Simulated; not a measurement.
A series of calculations on MgAu

**1. Relaxation**

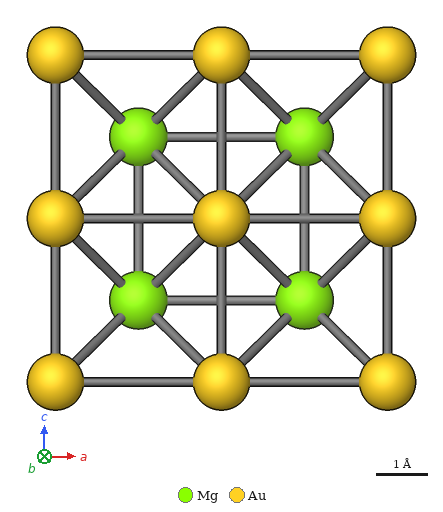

Starting structure of a crystal of MgAu (set up in P4/mmm). A ball-and-stick model of the cell of the calculation, repeated 2 × 1 × 2 with one cell outlined, seen along the b axis.

Case: biaxial strain in the a-b plane of +1.0 %; c and atoms relaxed.

The calculation used DFT r2SCAN, scalar-relativistic, plane waves, PAW.

Input
```yaml
crystal:
  lattice:
    - [3.3042583624, 0.0, 0.0]
    - [0.0, 3.3042583624, 0.0]
    - [0.0, 0.0, 3.2519136755]
  atoms:
    - { symbol: Mg, position: [0.5, 0.5, 0.5] }
    - { symbol: Au, position: [0.0, 0.0, 0.0] }
basis:
  ecutwfc: 500
kpoints:
  mp_grid: { grid: [16, 16, 16] }
hamiltonian:
  xc: r2scan
scf:
  occupations: { method: gaussian, width: 0.1 }
output:
  forces: true
  stress: true
  eigenvalues: true
relax:
  adjacent_minimum: "off"
  f_tol: 0.008
  max_steps: 40
  cell: { stress_tol: 0.015, fix: [a, b, gamma] }
```

Launched with:
```bash
dft run input.yaml --threads 1 --pin off --max-ram 2560MiB --backend cpu --events-out ev --progress --plain --runs-dir out
```

What does the optimiser find from here?

Answer. After 2 accepted moves (3 points after the start) the energy has fallen by 0.6 meV per atom. All forces vanish by symmetry, so only the cell relaxes. The pressure goes from −1.31 to −0.44 GPa. At 1 point the geometry stayed and the basis and grid were re-selected for the new cell (energy shift of less than 0.05 meV per atom at most each time). The atoms keep their places relative to the cell (all moves are under 0.005 Å). The drawn cell changes as follows: a = b unchanged at 3.304 Å, c 3.252 → 3.221 Å (−1.0 %); the volume changes by −1.0 %. Among the contacts that change: Mg1–Mg1 3.252 → 3.221 Å, Au2–Au2 3.252 → 3.221 Å, Mg1–Au2 2.847 → 2.838 Å. The space group stays P4/mmm (No. 123).

Step by step:

```tsv
step	E − E(0), meV/atom	pressure, GPa	volume, Å³/atom	note
0	0.00	-1.31	17.752	
1	-0.60	-0.26	17.549	
2	-0.61	-0.44	17.583	
3	-0.56	-0.44	17.583	same geometry, new basis
```

The end point in the same view:

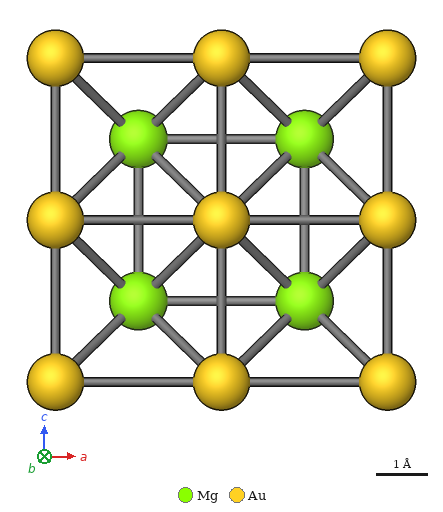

**2. Relaxation**

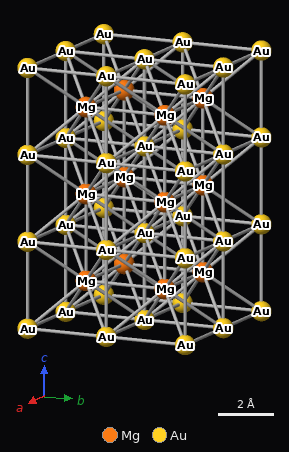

This is the input geometry for a relaxation of a crystal of MgAu (set up in P4/mmm). The picture is a ball-and-stick view of the cell of the calculation, repeated 2 × 2 × 3 with one cell outlined, seen from a free direction.

Case: biaxial strain in the a-b plane of -1.0 %; c and atoms relaxed.

All numbers below come from DFT r2SCAN, scalar-relativistic, plane waves, PAW.

Input
```yaml
crystal:
  lattice:
    - [3.2388275037, 0.0, 0.0]
    - [0.0, 3.2388275037, 0.0]
    - [0.0, 0.0, 3.2911721907]
  atoms:
    - { symbol: Mg, position: [0.5, 0.5, 0.5] }
    - { symbol: Au, position: [0.0, 0.0, 0.0] }
basis:
  ecutwfc: 500
kpoints:
  mp_grid: { grid: [16, 16, 16] }
hamiltonian:
  xc: r2scan
scf:
  occupations: { method: gaussian, width: 0.1 }
output:
  forces: true
  stress: true
  eigenvalues: true
relax:
  adjacent_minimum: "off"
  f_tol: 0.008
  max_steps: 40
  cell: { stress_tol: 0.015, fix: [a, b, gamma] }
```

Launched with:
```bash
dft run input.yaml --threads 1 --pin off --max-ram 2560MiB --backend cpu --events-out ev --progress --plain --runs-dir out
```

Where does the relaxation end?

After 2 accepted moves (3 points after the start) the energy has fallen by 0.5 meV per atom. All forces vanish by symmetry, so only the cell relaxes. Pressure: 1.27 GPa at the start and 0.33 GPa at the end. At 1 point the geometry stayed and the basis and grid were re-selected for the new cell (energy shift of 0.1 meV per atom at most each time). The atoms keep their places relative to the cell (all moves are under 0.005 Å). The drawn cell changes as follows: a = b unchanged at 3.239 Å, c 3.291 → 3.324 Å (+1.0 %); the volume changes by +1.0 %. Among the contacts that change: Mg1–Mg1 3.291 → 3.324 Å, Au2–Au2 3.291 → 3.324 Å, Mg1–Au2 2.820 → 2.830 Å. The space group stays P4/mmm (No. 123).

The end point in the same view:

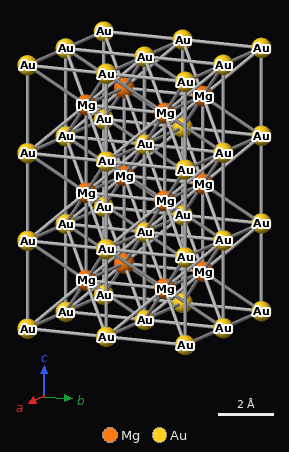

**3. Series**

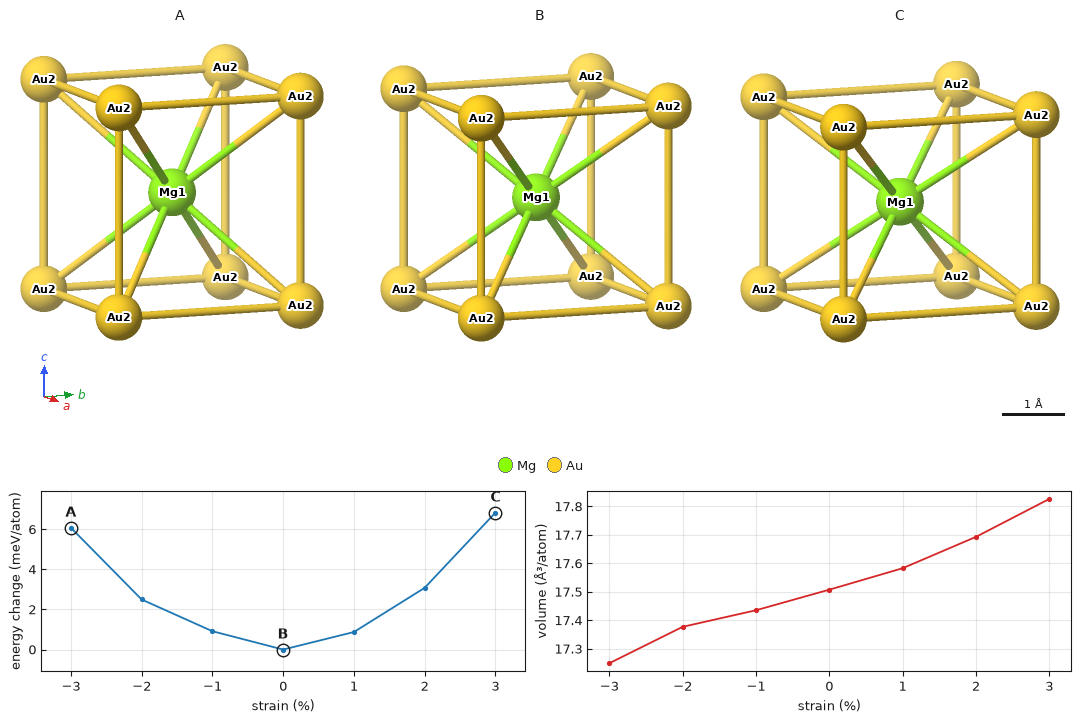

Members of a series of calculations on a crystal of MgAu (set up in Pm-3m), marked on the first curve. Style: ball-and-stick. Shown: the cell of the calculation, slightly off an axis.

These are results of DFT r2SCAN, scalar-relativistic, plane waves, PAW, not measurements. (plane-wave cutoff 500 eV; k-point mesh 16 × 16 × 16; occupations gaussian; smearing width 0.1 eV; no spin polarisation)

Question: Which kind of strain is it, and how does the structure respond?

Answer: Biaxial strain in the a–b plane, c and atoms relaxed. A (strain −3.0 %): energy change 6.1 meV/atom, volume 17.25 Å³ per atom. B (strain 0.0 %): energy change 0.0 meV/atom, volume 17.51 Å³ per atom. C (strain 3.0 %): energy change 6.8 meV/atom, volume 17.83 Å³ per atom. The rest compares A with C. Cell: a = b 3.173 → 3.370 Å (+6.2 %), c 3.426 → 3.140 Å (−8.3 %). Volume +3.3 %. Some distances before and after: Mg–Mg 3.426 → 3.140 Å, Au–Au 3.426 → 3.140 Å, Mg–Mg 3.173 → 3.370 Å.

Wall time of the runs with 2 atoms in the input, where recorded: r2SCAN single point, 9.6 s; r2SCAN cell relaxation (6 runs), 1.7 to 2.6 min each. They ran on one thread of Arm Neoverse V2. Each time covers all that its run computed. The hosts were shared with other jobs. The program was a development build.
